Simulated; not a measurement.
SnI₄: geometry relaxation (part 1 of 3)

The run: geometry relaxation of SnI₄ (Pa-3, 40 atoms in the cell). Method and program: DFT PBE+D3(BJ), scalar-relativistic, plane waves, PAW, no spin polarisation.

The structure derives from a Materials Project entry.

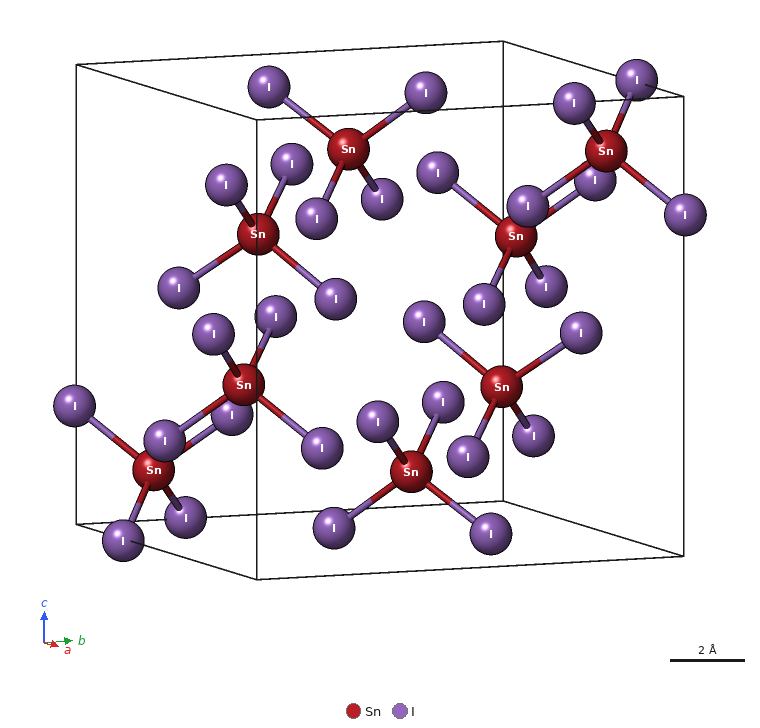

Figure 1. The input geometry (ball-and-stick view of the cell of the calculation, seen slightly off an axis).

The input:
```yaml
crystal:
  lattice:
    - [12.61586996, 0.0, 0.0]
    - [0.0, 12.61586996, 0.0]
    - [0.0, 0.0, 12.61586996]
  atoms:
    - { symbol: Sn, position: [0.1274031677, 0.1274031677, 0.1274031677] }
    - { symbol: Sn, position: [0.3725968323, 0.8725968323, 0.6274031677] }
    - { symbol: Sn, position: [0.6274031677, 0.3725968323, 0.8725968323] }
    - { symbol: Sn, position: [0.8725968323, 0.6274031677, 0.3725968323] }
    - { symbol: Sn, position: [0.8725968323, 0.8725968323, 0.8725968323] }
    - { symbol: Sn, position: [0.6274031677, 0.1274031677, 0.3725968323] }
    - { symbol: Sn, position: [0.3725968323, 0.6274031677, 0.1274031677] }
    - { symbol: Sn, position: [0.1274031677, 0.3725968323, 0.6274031677] }
    - { symbol: I, position: [0.2565537739, 0.2565537739, 0.2565537739] }
    - { symbol: I, position: [0.2434462261, 0.7434462261, 0.7565537739] }
    - { symbol: I, position: [0.7565537739, 0.2434462261, 0.7434462261] }
    - { symbol: I, position: [0.7434462261, 0.7565537739, 0.2434462261] }
    - { symbol: I, position: [0.7434462261, 0.7434462261, 0.7434462261] }
    - { symbol: I, position: [0.7565537739, 0.2565537739, 0.2434462261] }
    - { symbol: I, position: [0.2434462261, 0.7565537739, 0.2565537739] }
    - { symbol: I, position: [0.2565537739, 0.2434462261, 0.7565537739] }
    - { symbol: I, position: [0.0013830099, -0.0044239579, 0.2579497594] }
    - { symbol: I, position: [0.2579497594, 0.0013830099, -0.0044239579] }
    - { symbol: I, position: [-0.0044239579, 0.2579497594, 0.0013830099] }
    - { symbol: I, position: [0.5044239579, 0.7420502406, 0.5013830099] }
    - { symbol: I, position: [0.7579497594, 0.4986169901, 1.0044239579] }
    - { symbol: I, position: [1.0044239579, 0.7579497594, 0.4986169901] }
    - { symbol: I, position: [0.2420502406, 0.9986169901, 0.4955760421] }
    - { symbol: I, position: [0.7420502406, 0.5013830099, 0.5044239579] }
    - { symbol: I, position: [0.4955760421, 0.2420502406, 0.9986169901] }
    - { symbol: I, position: [0.5013830099, 0.5044239579, 0.7420502406] }
    - { symbol: I, position: [0.9986169901, 0.4955760421, 0.2420502406] }
    - { symbol: I, position: [0.4986169901, 1.0044239579, 0.7579497594] }
    - { symbol: I, position: [0.9986169901, 1.0044239579, 0.7420502406] }
    - { symbol: I, position: [0.7420502406, 0.9986169901, 1.0044239579] }
    - { symbol: I, position: [1.0044239579, 0.7420502406, 0.9986169901] }
    - { symbol: I, position: [0.4955760421, 0.2579497594, 0.4986169901] }
    - { symbol: I, position: [0.2420502406, 0.5013830099, -0.0044239579] }
    - { symbol: I, position: [-0.0044239579, 0.2420502406, 0.5013830099] }
    - { symbol: I, position: [0.7579497594, 0.0013830099, 0.5044239579] }
    - { symbol: I, position: [0.2579497594, 0.4986169901, 0.4955760421] }
    - { symbol: I, position: [0.5044239579, 0.7579497594, 0.0013830099] }
    - { symbol: I, position: [0.4986169901, 0.4955760421, 0.2579497594] }
    - { symbol: I, position: [0.0013830099, 0.5044239579, 0.7579497594] }
    - { symbol: I, position: [0.5013830099, -0.0044239579, 0.2420502406] }
basis:
  ecutwfc: 420
  ecutrho_ratio: 4
kpoints:
  mp_grid: { grid: [2, 2, 2] }
hamiltonian:
  xc: pbe
  dispersion: d3bj
  pseudopotentials: { kind: paw, frozen_core: stored }
scf:
  occupations: { method: gaussian, width: 0.05 }
output:
  forces: true
  stress: true
  eigenvalues: true
  populations: true
  efg:
    contact_densities: true
    quadrupole_moments_barn: { I: -0.68822, Sn: -0.132 }
relax:
  f_tol: 0.01
  max_steps: 40
```

Hardware: 8 threads of Intel Xeon @ 2.50GHz (Skylake/Cascade Lake), 189 GiB of memory available, shared host.

Command:
```bash
dft run input.yaml --threads 8 --pin off --max-ram 22528MiB --backend cpu --events-out ev --progress --plain --runs-dir out
```

What the program printed:
```
Warning: output.stress: scf.convergence.dr2_threshold = 1e-7 eV (the SCF's general default) is looser than the 4e-9 eV advised for a printed stress (1e-10 eV for each atom of the cell: 40). What an SCF threshold leaves in a stress goes as its square root, and in the free energy as the threshold itself, and one threshold admits the most on a small cell: of the crystals measured, under no hybrid functional and no lock of the moments, on runs that ended without the residual-converged pass, on stresses that held no estimate of that error, the worst erred by over 100 MPa in a component at 1e-7 eV an atom and by under 5 at 1e-10. Every solve of this run answers to scf.convergence.dr2_threshold, and the tensor of one is reported: a single SCF on the reported geometry and on this run's grids (its basis.xc_grid and basis.ecutrho_ratio typed), with scf.convergence.dr2_threshold at 4e-9 eV or tighter, prints it and tightens no other solve. Else set scf.convergence.dr2_threshold to 4e-9 eV or tighter. The threshold is an SCF's pass mark: one that does not reach it within its budget of iterations ends unconverged, or closes short of it on a stop that the run arms, and scf.convergence.dr2_threshold's page says what that costs each kind of run
Sn, I: output.efg is read without spin–orbit coupling, which moves field gradients at and beside such atoms by some per cent and up to a factor of two; PAW files take it under magnetization.noncollinear and magnetization.spin_orbit
Engine: dft, x86_64-unknown-linux-gnu
Pseudopotentials: kind: paw
Pseudopotential: Sn, paw, valence charge 14, recommended cutoff 420 eV (normal), Sn.paw
Pseudopotential: I, paw, valence charge 17, recommended cutoff 420 eV (normal), I.paw
Functional definition: PBE
  parameter kappa = 0.804
  parameter beta = 0.06672455060314922
  exchange = pbe_x(kappa = kappa, mu = beta*pi^2/3)
  correlation = pbe_c(beta = beta)
Crystal: 40 atoms, lattice volume = 2007.944 Å³
Basis set: ecut = 420 eV, 39127 PW (Γ), exchange–correlation on 180×180×180 points (8 copies of the dense FFT grid, shifted against one another)
Bands: 394, of which v1, the nominal top of the filled ones, is band 328 counted from 1 (327 counted from 0)
Symmetry: 24 space group operations
Space group: Pa-3 (ITA 205), of the structure as read, at distance tolerance 1.3e-4 Å
k-points: 4 of 8
Non-local potential: Sn, projectors of the file, l = 0: 2, l = 1: 2, l = 2: 2, l = 3: 2
Non-local potential: I, projectors of the file, l = 0: 2, l = 1: 2, l = 2: 2, l = 3: 2
PAW form: soft (Blöchl's): semilocal exchange-correlation on the pseudo side does not see the compensation charge
PAW one-centre angular grid: Sn, 590 points (default); XC on 64 Gauss nodes
PAW one-centre angular grid: I, 590 points (default); XC on 64 Gauss nodes
Initial density: superposition of atomic densities (neutral atoms: chi_scale 0, normalization atom), corrected by the library's trained network
Initial wavefunctions: pseudopotential atomic-orbital guess
Functional: x = pbe(κ = 0.804, μ = 0.2195149727645171), c = pbe(β = 0.06672455060314922)
SCF iter   1: F=—  HF=-288629.269485 eV  |F-HF|=—  |Δ(HF+E_count)|=         —  Δρ=8.42e-4  dr2=2.36e-2  ethr=1.77e-3  ⟨swp⟩=6.0  Hψ=5994  notcnv=0  defer=170
preconditioner: auto → Resta (q_TF=auto, 2.264 Å⁻¹)  ε∞=3.0  [insulator: Δε(μ)=1.271 eV  Ē_g=9.270 eV  σ=0.050 eV  W_gap=1.00  n_scr=388 (ndim 8)  ℏωp=13.3 eV  f_vac=0.177  D(μ)=0.00/eV (n_scr^D=0)  ε∞_Penn≈3.0]
SCF iter   2: F=—  HF=-288629.257172 eV  |F-HF|=—  |Δ(HF+E_count)|=   1.23e-2  Δρ=4.18e-4  dr2=3.43e-3  ethr=3.60e-6  ⟨swp⟩=3.0  Hψ=3794  notcnv=0  defer=170
SCF iter   3: F=—  HF=-288629.259533 eV  |F-HF|=—  |Δ(HF+E_count)|=   2.36e-3  Δρ=2.01e-4  dr2=8.44e-4  ethr=5.23e-7  ⟨swp⟩=2.0  Hψ=2010  notcnv=0  defer=170
SCF iter   4: F=—  HF=-288629.261021 eV  |F-HF|=—  |Δ(HF+E_count)|=   1.49e-3  Δρ=4.57e-5  dr2=6.34e-5  ethr=1.29e-7  ⟨swp⟩=2.0  Hψ=1856  notcnv=0  defer=170
SCF iter   5: F=—  HF=-288629.261133 eV  |F-HF|=—  |Δ(HF+E_count)|=   1.12e-4  Δρ=1.26e-5  dr2=4.12e-6  ethr=9.66e-9  ⟨swp⟩=2.0  Hψ=1856  notcnv=0  defer=170
SCF iter   6: F=-288629.261140 eV  HF=-288629.261140 eV  |F-HF|=2.27e-7  |Δ(HF+E_count)|=   6.18e-6  Δρ=4.17e-6  dr2=4.27e-7  ethr=3.81e-10  ⟨swp⟩=17.2  Hψ=10230  notcnv=0
SCF 1 converged in 6 iterations: F = -288629.261140 eV  dr2 = 4.27e-7
  greatest PAW one-centre occupation: 0.999 electrons in one spin orbital (limit 2), on the I atom at site 15 (counted from 0), in its partial waves of l = 2
relax step   1: F+E_penalty+E_count = -288629.26113982 eV  Δ(F+E_penalty+E_count) = +0.000e0 eV  max|allowed force component| = 4.579e-1 eV/Å  Δτ_max = 0.0000 Å  (6 SCF iters, dr2 threshold 2.50e-6 eV, accepted)
Initial density: handed on by an earlier stage of this run
Initial wavefunctions: those handed on with the density
iter 1 solved again at ethr=1.36e-4 eV; its pass at ethr=3.10e-3 eV (dr2=8.92e-1 eV) is discarded
SCF iter   1: F=—  HF=-288631.068016 eV  |F-HF|=—  |Δ(HF+E_count)|=         —  Δρ=8.76e-3  dr2=9.29e-1  ethr=1.36e-4  ⟨swp⟩=1.8  Hψ=5384  notcnv=0  defer=232
preconditioner: auto → Resta (q_TF=auto, 2.264 Å⁻¹)  ε∞=2.9  [insulator: Δε(μ)=1.857 eV  Ē_g=9.546 eV  σ=0.050 eV  W_gap=1.00  n_scr=388 (ndim 8)  ℏωp=13.3 eV  f_vac=0.208  D(μ)=0.00/eV (n_scr^D=0)  ε∞_Penn≈2.9]
SCF iter   2: F=—  HF=-288630.857467 eV  |F-HF|=—  |Δ(HF+E_count)|=   2.11e-1  Δρ=3.63e-3  dr2=1.27e-1  ethr=1.36e-4  ⟨swp⟩=3.0  Hψ=2079  notcnv=0  defer=232
SCF iter   3: F=—  HF=-288630.858931 eV  |F-HF|=—  |Δ(HF+E_count)|=   1.46e-3  Δρ=9.82e-4  dr2=1.36e-2  ethr=1.94e-5  ⟨swp⟩=2.0  Hψ=2048  notcnv=0  defer=232
SCF iter   4: F=—  HF=-288630.863971 eV  |F-HF|=—  |Δ(HF+E_count)|=   5.04e-3  Δρ=1.93e-4  dr2=1.25e-3  ethr=2.07e-6  ⟨swp⟩=2.0  Hψ=2010  notcnv=0  defer=232
SCF iter   5: F=—  HF=-288630.864240 eV  |F-HF|=—  |Δ(HF+E_count)|=   2.69e-4  Δρ=6.45e-5  dr2=1.33e-4  ethr=1.90e-7  ⟨swp⟩=2.0  Hψ=2248  notcnv=0  defer=232
SCF iter   6: F=—  HF=-288630.864367 eV  |F-HF|=—  |Δ(HF+E_count)|=   1.26e-4  Δρ=2.27e-5  dr2=1.46e-5  ethr=2.03e-8  ⟨swp⟩=2.0  Hψ=2016  notcnv=0  defer=232
SCF iter   7: F=-288630.864391 eV  HF=-288630.864391 eV  |F-HF|=4.28e-7  |Δ(HF+E_count)|=   2.41e-5  Δρ=5.16e-6  dr2=8.17e-7  ethr=2.00e-9  ⟨swp⟩=16.5  Hψ=8158  notcnv=0
SCF 2 converged in 7 iterations: F = -288630.864391 eV  dr2 = 8.17e-7
[... from here on the iterations of each SCF are left out, up to the last one ...]
relax step   2: F+E_penalty+E_count = -288630.86439114 eV  Δ(F+E_penalty+E_count) = -1.603e0 eV  max|allowed force component| = 5.283e-2 eV/Å  Δτ_max = 0.1935 Å  (7 SCF iters, dr2 threshold 1.31e-5 eV, accepted)
preconditioner: auto → Resta (q_TF=auto, 2.264 Å⁻¹)  ε∞=2.9  [insulator: Δε(μ)=1.927 eV  Ē_g=9.572 eV  σ=0.050 eV  W_gap=1.00  n_scr=388 (ndim 8)  ℏωp=13.3 eV  f_vac=0.204  D(μ)=0.00/eV (n_scr^D=0)  ε∞_Penn≈2.9]
SCF 3 converged in 8 iterations: F = -288630.875770 eV  dr2 = 4.07e-8
relax step   3: F+E_penalty+E_count = -288630.87576972 eV  Δ(F+E_penalty+E_count) = -1.138e-2 eV  max|allowed force component| = 3.245e-2 eV/Å  Δτ_max = 0.0941 Å  (8 SCF iters, dr2 threshold 1.74e-7 eV, accepted)
preconditioner: auto → Resta (q_TF=auto, 2.264 Å⁻¹)  ε∞=2.9  [insulator: Δε(μ)=1.925 eV  Ē_g=9.566 eV  σ=0.050 eV  W_gap=1.00  n_scr=388 (ndim 8)  ℏωp=13.3 eV  f_vac=0.206  D(μ)=0.00/eV (n_scr^D=0)  ε∞_Penn≈2.9]
SCF 4 converged in 7 iterations: F = -288630.885376 eV  dr2 = 5.08e-8
relax step   4: F+E_penalty+E_count = -288630.88537643 eV  Δ(F+E_penalty+E_count) = -9.607e-3 eV  max|allowed force component| = 1.384e-2 eV/Å  Δτ_max = 0.0399 Å  (7 SCF iters, accepted)
SCF iter   1: F=—  HF=-288630.886609 eV  |F-HF|=—  |Δ(HF+E_count)|=         —  Δρ=2.23e-4  dr2=9.27e-4  ethr=1.21e-6  ⟨swp⟩=3.0  Hψ=3474  notcnv=0  defer=232
preconditioner: auto → Resta (q_TF=auto, 2.264 Å⁻¹)  ε∞=2.9  [insulator: Δε(μ)=1.915 eV  Ē_g=9.558 eV  σ=0.050 eV  W_gap=1.00  n_scr=388 (ndim 8)  ℏωp=13.3 eV  f_vac=0.206  D(μ)=0.00/eV (n_scr^D=0)  ε∞_Penn≈2.9]
SCF iter   2: F=—  HF=-288630.886357 eV  |F-HF|=—  |Δ(HF+E_count)|=   2.51e-4  Δρ=9.76e-5  dr2=1.77e-4  ethr=1.41e-7  ⟨swp⟩=2.2  Hψ=3130  notcnv=0  defer=232
SCF iter   3: F=—  HF=-288630.886315 eV  |F-HF|=—  |Δ(HF+E_count)|=   4.20e-5  Δρ=2.46e-5  dr2=1.55e-5  ethr=2.70e-8  ⟨swp⟩=2.2  Hψ=2011  notcnv=0  defer=232
SCF iter   4: F=—  HF=-288630.886233 eV  |F-HF|=—  |Δ(HF+E_count)|=   8.23e-5  Δρ=5.80e-6  dr2=1.16e-6  ethr=2.37e-9  ⟨swp⟩=2.0  Hψ=1824  notcnv=0  defer=232
SCF iter   5: F=—  HF=-288630.886234 eV  |F-HF|=—  |Δ(HF+E_count)|=   4.62e-7  Δρ=2.19e-6  dr2=1.80e-7  ethr=1.76e-10  ⟨swp⟩=3.0  Hψ=2976  notcnv=0  defer=232
SCF iter   6: F=-288630.886234 eV  HF=-288630.886234 eV  |F-HF|=1.27e-8  |Δ(HF+E_count)|=   4.70e-8  Δρ=9.07e-7  dr2=2.36e-8  ethr=1.52e-11  ⟨swp⟩=13.8  Hψ=7253  notcnv=0
SCF 5 converged in 6 iterations: F = -288630.886234 eV  dr2 = 2.36e-8
  greatest PAW one-centre occupation: 0.999 electrons in one spin orbital (limit 2), on the I atom at site 10 (counted from 0), in its partial waves of l = 2
relax step   5: F+E_penalty+E_count = -288630.88623362 eV  Δ(F+E_penalty+E_count) = -8.572e-4 eV  max|allowed force component| = 2.499e-3 eV/Å  Δτ_max = 0.0068 Å  (6 SCF iters, accepted)
```

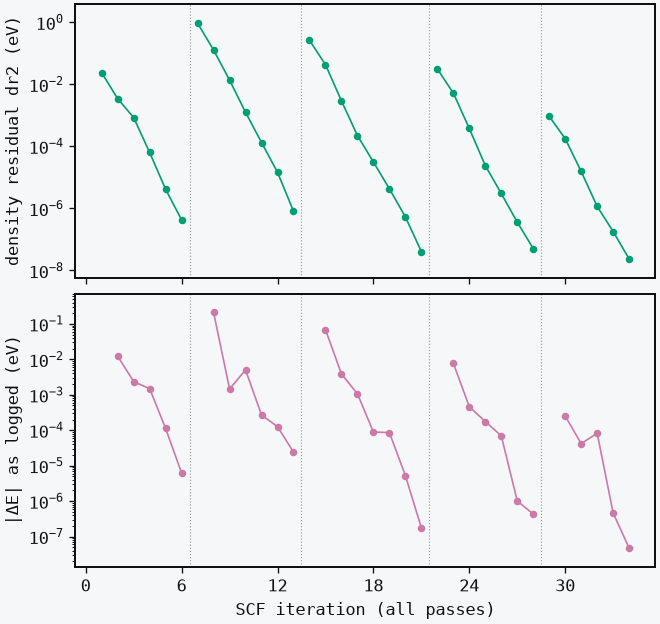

Figure 2. Convergence of the self-consistent field: density residual dr2 and size of the energy change against the SCF iteration. The dotted lines part the SCF passes of the relaxation: geometry steps, rejected trials and re-solves on a re-selected basis. The 5 passes take 6 to 8 iterations each, 34 in all.

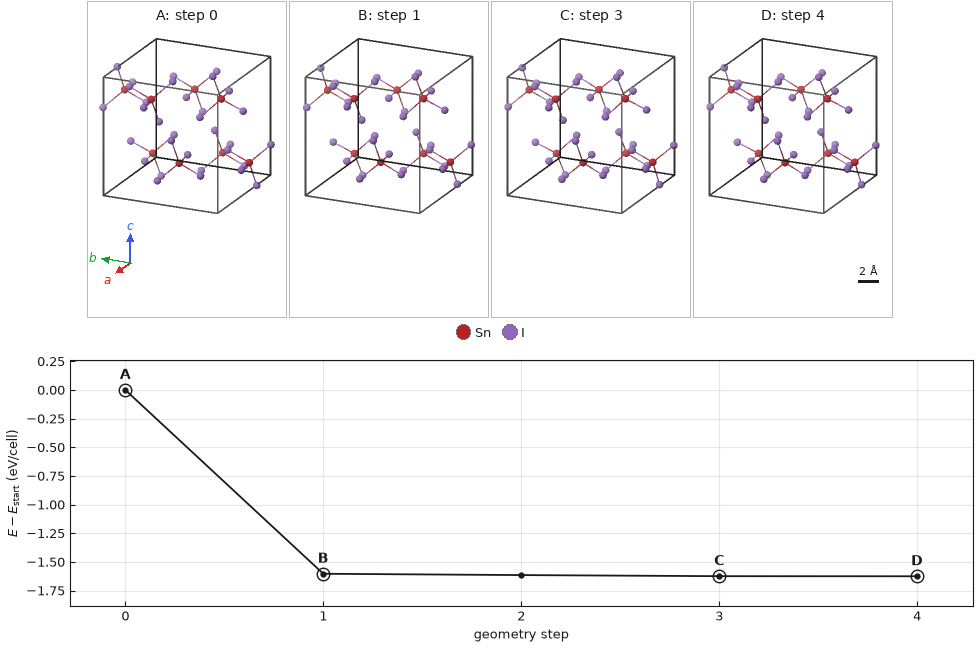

Figure 3. Frames of the relaxation (ball-and-stick view of the cell of the calculation, seen at an oblique angle) above the curves, on which the letters mark them (the first geometry is step 0 here and step 1 in the log).

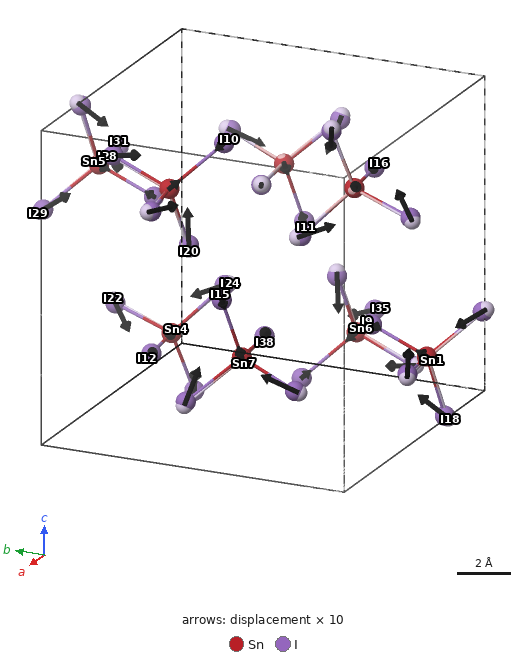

Figure 4. Start (faint) and end (solid) with the displacements as black arrows, magnified 10 times (ball-and-stick view of the cell of the calculation, seen at an oblique angle). Over 4 geometry steps the energy falls by 1.625 eV per cell of the calculation. The largest force component goes from 0.46 to 0.0025 eV/Å. The largest moves, 0.16 Å, are those of 24 atoms (I17, I18, I19, I20 and others). By element the largest moves are I 0.16 Å, Sn 0.06 Å. The cell stays as it was. Among the contacts that change: Sn1–I9 2.822 → 2.704 Å, Sn1–I17 2.829 → 2.713 Å. The space group stays Pa-3 (No. 205). (Atoms are counted from 1 in the order of the input.)

```
SCF converged after 6 iterations
Free energy (F): -288630.886234 eV
Harris-Foulkes:  -288630.886234 eV  (|F-HF|=1.27e-8)
Internal energy: -288630.886234 eV  (E = F + TS)
E sigma→0 (E₀):  -288630.886234 eV
Fermi energy:    3.408815 eV
--- Per-component energies (eV) ---
  E_band       = -15038.114266
  E_kinetic    = 7507.374644
  E_local      = -85278.715131  (includes V_loc(G=0)·N_el)
  E_nonlocal   = -3165.551683
  E_hartree    = 43465.898249
  E_xc         = -7125.496182
  E_vxc        = -4839.365364  (∫ρ·V_xc dr)
  E_paw        = -187226.720470  (= ΣΔE_a)
  E_vpaw       = -16193.656020  (= ΣTr[D̂ρ^β])
  E_aug_tail   = -0.000119  (compensation charges beyond the density's cutoff)
  E_ewald      = -56798.180408
  E_disp       = -9.495133  (pairwise vdW)
  E_smearing   = -0.000000  (= −TS)
  E_closure    = -0.000000  (closes the sum)
  Σ components = -288630.886234   (vs F -288630.886234, Δ=0.00e0)
```

The PBE+D3(BJ) relaxation behind this (40 atoms in its input) took 6.6 min of wall time on 8 threads of Intel Xeon at 2.5 GHz (Skylake/Cascade Lake). The machine was shared, and the program was a development build.
